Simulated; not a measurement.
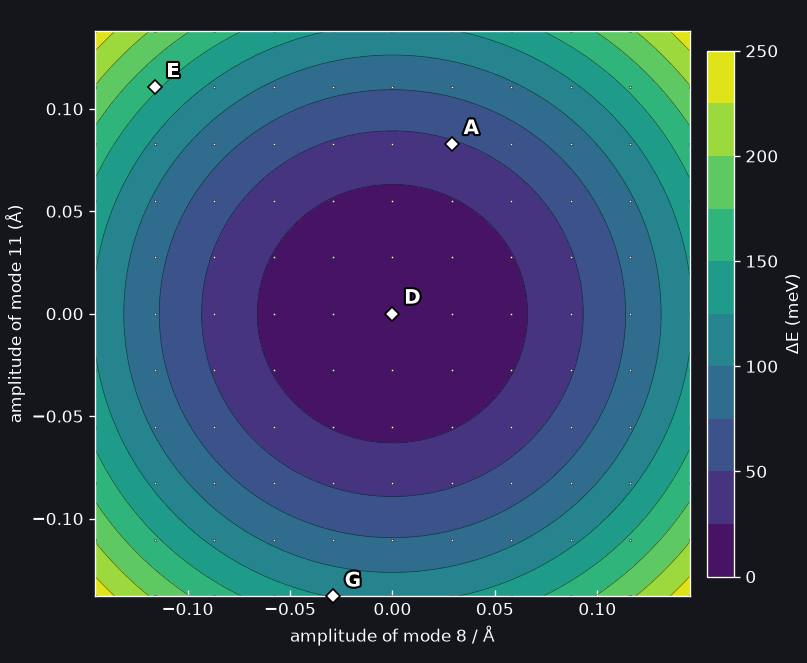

ZnSe (P4/nmm, No. 129; 8 atoms in the cell). The energy is mapped over two normal modes frozen in (zone-centre modes of the 8-atom cell of this scan, which folds in the wave vector (1/2, 1/2, 0) of the primitive cell). Coordinates scanned: (1) amplitude of mode 8 (109 cm⁻¹), largest displacement; (2) amplitude of mode 11 (122 cm⁻¹), largest displacement. Nothing is relaxed (the cell and all other modes fixed). The grid has 11 × 11 points; 36 points were computed and 85 follow by symmetry. Points are written as (first, second). Energies: meV per cell, counted from the lowest grid point. Theory: DFT PBE+D3(BJ), scalar-relativistic, plane waves, PAW. Settings: cutoff 520 eV, k-mesh 6×6×6, gaussian smearing 0.05 eV, no spin polarisation.

Drawn: filled contours, dots at the grid points, lettered points. Between grid points the surface is interpolated.

Q: Is D the lowest point of the computed grid?

A: Yes. D, at (0.000 Å, 0.000 Å), has the lowest energy of the grid.

Q: Rank the lettered points by energy, lowest first.

A: D (0 meV), A (48 meV), G (124 meV), E (154 meV).

Q: What kind of point is each of A, D, E: minimum, saddle, maximum or slope?

A: A: on a slope; D: minimum; E: on a slope. (In these two coordinates alone; a stationary point may lie a little off the grid point.)

PAW datasets: the set soft_1.

Run time: a run of the calculation behind this (8 atoms in its input) needed 5.6 min of wall time on 4 threads of AMD EPYC 9R45 (Zen 5). Launch command: `dft run input.yaml --threads 4 --pin off --max-ram 8192MiB --backend cpu --events-out ev --progress --plain --runs-dir out`. The host was shared, so the time is rough. The program was a development build.
